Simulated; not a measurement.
Geometry relaxation, with input and output: As (part 3 of 3)

The same run, continued: As (slab, 4 atoms in the cell); DFT PBE+D3(BJ), scalar-relativistic, plane waves, PAW, no spin polarisation; cutoff 420 eV, 9×9×1 k-mesh, Gaussian smearing of 0.05 eV. The structure derives from an entry of the Crystallography Open Database. The input holds or restrains some coordinates.

Geometry of the input (Å; fractional positions):
```
3.5716  0.0000  0.0000
-1.7858  3.0931  0.0000
0.0000  0.0000  20.2951
As 0.3333  0.6667  0.2217
As 0.6667  0.3333  0.2906
As 0.6667  0.3333  0.4641
As 0.3333  0.6667  0.5330
```

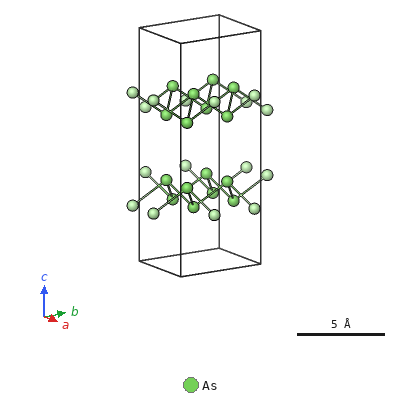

Fig. 1: The geometry at step 4 of the log (ball-and-stick view of the 2 × 2 repeat of the cell, with the vacuum cut short, seen slightly off an axis; neighbours outside the cell are drawn fainter).

**The program's output, continued**
```
SCF iter   1: F=—  HF=-19425.511023 eV  |F-HF|=—  |Δ(HF+E_count)|=         —  Δρ=2.03e-6  dr2=2.87e-8  ethr=4.77e-11  p=0.000 e·Å  D=1.43e-5 V/Å  ΔV_dip=-0.00 eV  dr2_dipole=3.72e-9  V_vac-E_F(+/−)=4.63/4.63 eV  ⟨swp⟩=1.0  Hψ=1152  notcnv=0
efield: sawtooth ramp at fractional position 0.8574 (handed on by an earlier solve), width 0.0400; the density the first Hamiltonian is built on has a dipole p = 0.000 e·Å; the dipole correction subtracts the counter field D = 1.43e-5 V/Å, which shifts the + side's vacuum level by -0.00 eV against the − side's; the planar-averaged density in the ramp window peaks in size at 9.3e-7 e/Å³
preconditioner: auto → Resta (q_TF=auto, 2.190 Å⁻¹)  ε∞=2.6  [insulator: Δε(μ)=1.278 eV  Ē_g=8.811 eV  σ=0.050 eV  W_gap=1.00  n_scr=44 (ndim 8)  ℏωp=11.1 eV  f_vac=0.532  D(μ)=0.00/eV (n_scr^D=0)  ε∞_Penn≈2.6  vacuum switching on, ρ_ref=5.6e-3 e/Å³]
SCF iter   2: F=—  HF=-19425.511003 eV  |F-HF|=—  |Δ(HF+E_count)|=   2.02e-5  Δρ=1.32e-6  dr2=2.56e-8  ethr=4.77e-11  p=-0.000 e·Å  D=-1.53e-6 V/Å  ΔV_dip=0.00 eV  dr2_dipole=1.75e-9  V_vac-E_F(+/−)=4.63/4.63 eV  ⟨swp⟩=3.0  Hψ=760  notcnv=0
SCF iter   3: F=-19425.511003 eV  HF=-19425.511003 eV  |F-HF|=2.48e-9  |Δ(HF+E_count)|=   1.93e-9  Δρ=7.96e-7  dr2=2.14e-9  ethr=1.50e-11  p=0.000 e·Å  D=4.76e-6 V/Å  ΔV_dip=-0.00 eV  dr2_dipole=1.17e-10  V_vac-E_F(+/−)=4.63/4.63 eV  ⟨swp⟩=2.9  Hψ=1349  notcnv=0
SCF 8 converged in 3 iterations: F = -19425.511003 eV  dr2 = 2.14e-9
relax step   8: F+E_penalty+E_count = -19425.51100281 eV  Δ(F+E_penalty+E_count) = -2.407e-8 eV  max|allowed force component| = 9.950e-4 eV/Å  Δτ_max = 0.0000 Å  (3 SCF iters, accepted)
SCF iter   1: F=—  HF=-19425.511004 eV  |F-HF|=—  |Δ(HF+E_count)|=         —  Δρ=2.48e-4  dr2=5.12e-5  ethr=9.73e-7  p=0.000 e·Å  D=4.76e-6 V/Å  ΔV_dip=-0.00 eV  dr2_dipole=9.54e-7  V_vac-E_F(+/−)=4.63/4.63 eV  ⟨swp⟩=2.7  Hψ=1019  notcnv=0  defer=19
efield: sawtooth ramp at fractional position 0.8574 (handed on by an earlier solve), width 0.0400; the density the first Hamiltonian is built on has a dipole p = 0.000 e·Å; the dipole correction subtracts the counter field D = 4.76e-6 V/Å, which shifts the + side's vacuum level by -0.00 eV against the − side's; the planar-averaged density in the ramp window peaks in size at 9.6e-7 e/Å³
preconditioner: auto → Resta (q_TF=auto, 2.190 Å⁻¹)  ε∞=2.6  [insulator: Δε(μ)=1.280 eV  Ē_g=8.811 eV  σ=0.050 eV  W_gap=1.00  n_scr=44 (ndim 8)  ℏωp=11.1 eV  f_vac=0.532  D(μ)=0.00/eV (n_scr^D=0)  ε∞_Penn≈2.6  vacuum switching on, ρ_ref=5.6e-3 e/Å³]
SCF iter   2: F=—  HF=-19425.510988 eV  |F-HF|=—  |Δ(HF+E_count)|=   1.57e-5  Δρ=1.30e-4  dr2=1.47e-5  ethr=8.53e-8  p=-0.000 e·Å  D=-2.30e-4 V/Å  ΔV_dip=0.00 eV  dr2_dipole=1.02e-6  V_vac-E_F(+/−)=4.63/4.63 eV  ⟨swp⟩=1.0  Hψ=528  notcnv=0  defer=19
SCF iter   3: F=—  HF=-19425.510993 eV  |F-HF|=—  |Δ(HF+E_count)|=   4.44e-6  Δρ=5.56e-5  dr2=1.67e-5  ethr=2.45e-8  p=0.000 e·Å  D=1.80e-4 V/Å  ΔV_dip=-0.00 eV  dr2_dipole=3.52e-6  V_vac-E_F(+/−)=4.62/4.63 eV  ⟨swp⟩=2.0  Hψ=489  notcnv=0  defer=19
SCF iter   4: F=—  HF=-19425.510992 eV  |F-HF|=—  |Δ(HF+E_count)|=   1.35e-6  Δρ=7.55e-6  dr2=1.81e-7  ethr=2.45e-8  p=-0.000 e·Å  D=-5.15e-5 V/Å  ΔV_dip=0.00 eV  dr2_dipole=5.40e-8  V_vac-E_F(+/−)=4.63/4.63 eV  ⟨swp⟩=2.0  Hψ=463  notcnv=0  defer=19
SCF iter   5: F=—  HF=-19425.511009 eV  |F-HF|=—  |Δ(HF+E_count)|=   1.74e-5  Δρ=4.44e-6  dr2=3.08e-7  ethr=3.02e-10  p=0.000 e·Å  D=1.14e-5 V/Å  ΔV_dip=-0.00 eV  dr2_dipole=3.13e-8  V_vac-E_F(+/−)=4.63/4.63 eV  ⟨swp⟩=2.0  Hψ=730  notcnv=0  defer=19
SCF iter   6: F=—  HF=-19425.511009 eV  |F-HF|=—  |Δ(HF+E_count)|=   2.57e-8  Δρ=1.44e-6  dr2=1.79e-8  ethr=3.02e-10  p=-0.000 e·Å  D=-1.08e-5 V/Å  ΔV_dip=0.00 eV  dr2_dipole=2.52e-9  V_vac-E_F(+/−)=4.63/4.63 eV  ⟨swp⟩=2.0  Hψ=475  notcnv=0  defer=19
SCF iter   7: F=-19425.511009 eV  HF=-19425.511009 eV  |F-HF|=1.28e-9  |Δ(HF+E_count)|=   2.30e-9  Δρ=5.74e-7  dr2=8.34e-10  ethr=1.50e-11  p=-0.000 e·Å  D=-1.51e-6 V/Å  ΔV_dip=0.00 eV  dr2_dipole=3.50e-11  V_vac-E_F(+/−)=4.63/4.63 eV  ⟨swp⟩=8.8  Hψ=1721  notcnv=0
SCF 9 converged in 7 iterations: F = -19425.511009 eV  dr2 = 8.34e-10
relax step   9: F+E_penalty+E_count = -19425.51100891 eV  Δ(F+E_penalty+E_count) = -6.096e-6 eV  max|allowed force component| = 3.537e-4 eV/Å  Δτ_max = 0.0067 Å  (7 SCF iters, accepted)
SCF converged after 7 iterations
Free energy (F): -19425.511009 eV
Harris-Foulkes:  -19425.511009 eV  (|F-HF|=1.28e-9)
Internal energy: -19425.511009 eV  (E = F + TS)
E sigma→0 (E₀):  -19425.511009 eV
Fermi energy:    1.182394 eV
Dipole field:    D = 0.000006 V/Å  (p = 0.000007 e·Å, saw-weighted, corrected)
Work function:   Φ+ = 4.6265 eV   Φ− = 4.6267 eV
Levels:          The Fermi level and band energies are counted from a zero that moves with the ramp; work functions are not
--- Per-component energies (eV) ---
  E_band       = -1480.620261
  E_kinetic    = 409.081244
  E_local      = -36846.155006  (includes V_loc(G=0)·N_el)
  E_nonlocal   = -2682.943117
  E_hartree    = 18511.182202
  E_xc         = -315.863722
  E_vxc        = -315.195158  (∫ρ·V_xc dr)
  E_paw        = -7338.211604  (= ΣΔE_a)
  E_vpaw       = 932.227745  (= ΣTr[D̂ρ^β])
  E_aug_tail   = 0.000028  (compensation charges beyond the density's cutoff)
  E_efield     = 0.000000  (sawtooth field / dipole correction)
  E_vefield    = -0.000058  (∫n·V_field dr)
  E_ewald      = 8838.413338
  E_disp       = -1.014373  (pairwise vdW)
  E_smearing   = -0.000000  (= −TS)
  E_closure    = -0.000000  (closes the sum)
  Σ components = -19425.511009   (vs F -19425.511009, Δ=0.00e0)
--- Forces (eV/Å), atoms counted from 1 ---
  atom   1  As    -0.00000000     0.00000000    -0.00038217
  atom   2  As     0.00000000    -0.00000000     0.00035374
  atom   3  As     0.00000000    -0.00000000    -0.00012844
  atom   4  As    -0.00000000     0.00000000     0.00015788
  max |Σ_I F_I| component: 9.99e-7 eV/Å
--- Band table (eV; the first three rows and the last of 12) ---
  k-point 0: bands = ["-34.6968", "-34.6968", "-34.6967", "-34.6967", "-34.6563", "-34.6563", "-34.6563", "-34.6563", "-34.6089", "-34.6085", "-34.5817", "-34.5817", "-34.5816", "-34.5816", "-34.5457", "-34.5454", "-34.5287", "-34.5287", "-34.5287", "-34.5287", "-13.1668", "-13.1306", "-6.9549", "-6.6457", "-0.6980", "0.3616", "0.5139", "0.5139", "0.5436", "0.5436", "2.4542", "2.8640", "3.9994", "3.9994", "4.0726", "4.0726"]
  k-point 1: bands = ["-34.6964", "-34.6963", "-34.6931", "-34.6931", "-34.6555", "-34.6554", "-34.6535", "-34.6535", "-34.6084", "-34.6080", "-34.5836", "-34.5835", "-34.5813", "-34.5813", "-34.5472", "-34.5469", "-34.5327", "-34.5326", "-34.5290", "-34.5289", "-12.9987", "-12.9623", "-6.9164", "-6.6247", "-0.9480", "-0.8069", "-0.5444", "0.1565", "0.1869", "0.4509", "3.0762", "3.3041", "4.0422", "4.3414", "4.3506", "4.4311"]
  k-point 2: bands = ["-34.6953", "-34.6953", "-34.6832", "-34.6832", "-34.6526", "-34.6525", "-34.6457", "-34.6457", "-34.6069", "-34.6066", "-34.5891", "-34.5890", "-34.5806", "-34.5804", "-34.5533", "-34.5530", "-34.5418", "-34.5417", "-34.5295", "-34.5295", "-12.5039", "-12.4669", "-6.9521", "-6.7278", "-2.6153", "-2.4344", "-0.5132", "-0.4820", "-0.4070", "0.4407", "2.2256", "2.5607", "4.7516", "4.8125", "4.9538", "5.1949"]
  k-point 11: bands = ["-34.6943", "-34.6943", "-34.6393", "-34.6393", "-34.6382", "-34.6382", "-34.6288", "-34.6287", "-34.6043", "-34.6041", "-34.6041", "-34.6041", "-34.6017", "-34.6016", "-34.5659", "-34.5653", "-34.5626", "-34.5625", "-34.5328", "-34.5327", "-9.5565", "-9.5020", "-9.4973", "-9.4642", "-4.0079", "-3.9587", "-1.9112", "-1.6417", "-1.5269", "-1.2958", "2.1709", "2.5952", "4.6272", "4.6370", "5.4422", "5.5914"]
--- Relaxed structure (9 steps of the walk, 8 accepted, 0 SCFs on fresh bases) ---
  F+E_penalty+E_count = -19425.51100891 eV   max|allowed force component| = 3.537e-4 eV/Å
  atoms:
    - { symbol: As, position: [0.3333333333333333, 0.6666666666666667, 0.2217281358] }
    - { symbol: As, position: [0.6666666666666667, 0.33333333333333337, 0.29059547515316364] }
    - { symbol: As, position: [0.6666666666666667, 0.33333333333333337, 0.48002293137137964] }
    - { symbol: As, position: [0.3333333333333333, 0.6666666666666667, 0.5488911366094281] }
```

**Trajectory as extended XYZ (Å, eV, eV/Å), 9 frames, from step=1 to step=9**
```
4
Lattice="3.5716 0.0000 0.0000 -1.7858 3.0931 0.0000 0.0000 0.0000 20.2951" Properties=species:S:1:pos:R:3:forces:R:3 step=1 energy=-19425.49126
As    0.0000    2.0621    4.5000    0.0000   0.0000  -0.0324
As    1.7858    1.0310    5.8976    0.0000   0.0000  -0.1127
As    1.7858    1.0310    9.4196    0.0000   0.0000   0.1127
As    0.0000    2.0621   10.8171    0.0000   0.0000   0.0324
4
Lattice="3.5716 0.0000 0.0000 -1.7858 3.0931 0.0000 0.0000 0.0000 20.2951" Properties=species:S:1:pos:R:3:forces:R:3 step=2 energy=-19425.50717
As    0.0000    2.0621    4.5000    0.0000   0.0000  -0.2078
As    1.7858    1.0310    5.8823    0.0000   0.0000   0.1701
As    1.7858    1.0310    9.6134    0.0000   0.0000  -0.0442
As    0.0000    2.0621   11.0054    0.0000   0.0000   0.0820
4
Lattice="3.5716 0.0000 0.0000 -1.7858 3.0931 0.0000 0.0000 0.0000 20.2951" Properties=species:S:1:pos:R:3:forces:R:3 step=3 energy=-19425.51065
As    0.0000    2.0621    4.5000    0.0000   0.0000  -0.0173
As    1.7858    1.0310    5.8966    0.0000   0.0000   0.0030
As    1.7858    1.0310    9.6916    0.0000   0.0000   0.0063
As    0.0000    2.0621   11.0889    0.0000   0.0000   0.0080
4
Lattice="3.5716 0.0000 0.0000 -1.7858 3.0931 0.0000 0.0000 0.0000 20.2951" Properties=species:S:1:pos:R:3:forces:R:3 step=4 energy=-19425.51065
As    0.0000    2.0621    4.5000    0.0000   0.0000  -0.0172
As    1.7858    1.0310    5.8966    0.0000   0.0000   0.0029
As    1.7858    1.0310    9.6916    0.0000   0.0000   0.0064
As    0.0000    2.0621   11.0889    0.0000   0.0000   0.0079
4
Lattice="3.5716 0.0000 0.0000 -1.7858 3.0931 0.0000 0.0000 0.0000 20.2951" Properties=species:S:1:pos:R:3:forces:R:3 step=5 energy=-19425.51098
As    0.0000    2.0621    4.5000    0.0000   0.0000   0.0070
As    1.7858    1.0310    5.8983    0.0000   0.0000  -0.0107
As    1.7858    1.0310    9.7289    0.0000   0.0000   0.0059
As    0.0000    2.0621   11.1269    0.0000   0.0000  -0.0022
4
Lattice="3.5716 0.0000 0.0000 -1.7858 3.0931 0.0000 0.0000 0.0000 20.2951" Properties=species:S:1:pos:R:3:forces:R:3 step=6 energy=-19425.51097 accepted=F
As    0.0000    2.0621    4.5000    0.0000   0.0000  -0.0305
As    1.7858    1.0310    5.8953    0.0000   0.0000   0.0310
As    1.7858    1.0310    9.7426    0.0000   0.0000  -0.0125
As    0.0000    2.0621   11.1394    0.0000   0.0000   0.0119
4
Lattice="3.5716 0.0000 0.0000 -1.7858 3.0931 0.0000 0.0000 0.0000 20.2951" Properties=species:S:1:pos:R:3:forces:R:3 step=7 energy=-19425.51100
As    0.0000    2.0621    4.5000    0.0000   0.0000  -0.0019
As    1.7858    1.0310    5.8976    0.0000   0.0000   0.0001
As    1.7858    1.0310    9.7355    0.0000   0.0000   0.0008
As    0.0000    2.0621   11.1331    0.0000   0.0000   0.0010
4
Lattice="3.5716 0.0000 0.0000 -1.7858 3.0931 0.0000 0.0000 0.0000 20.2951" Properties=species:S:1:pos:R:3:forces:R:3 step=8 energy=-19425.51100
As    0.0000    2.0621    4.5000    0.0000   0.0000  -0.0019
As    1.7858    1.0310    5.8976    0.0000   0.0000   0.0001
As    1.7858    1.0310    9.7355    0.0000   0.0000   0.0008
As    0.0000    2.0621   11.1331    0.0000   0.0000   0.0010
4
Lattice="3.5716 0.0000 0.0000 -1.7858 3.0931 0.0000 0.0000 0.0000 20.2951" Properties=species:S:1:pos:R:3:forces:R:3 step=9 energy=-19425.51101
As    0.0000    2.0621    4.5000    0.0000   0.0000  -0.0004
As    1.7858    1.0310    5.8977    0.0000   0.0000   0.0004
As    1.7858    1.0310    9.7421    0.0000   0.0000  -0.0001
As    0.0000    2.0621   11.1398    0.0000   0.0000   0.0002
```

**Key numbers**

- outcome: converged under the restraints of the input
- electrons treated: 60
- free energy: −19425.5110 eV
- vacuum level above the Fermi level, top face: 4.63 eV
- vacuum level above the Fermi level, bottom face: 4.63 eV
- Fermi energy: 1.182 eV
- gap on the k-point mesh: 1.28 eV
- final volume: 224.21 Å³
- vacuum level above the Fermi level (upper face): 4.63 eV
- largest force (length of the vector) at the end, held atoms and coordinates included: under 0.001 eV/Å
- hardware: 4 threads of Arm Neoverse V2, 24 GiB of memory available, shared host
- wall time: 16 s (CPU time 58 s)
- peak memory: 0.52 GiB
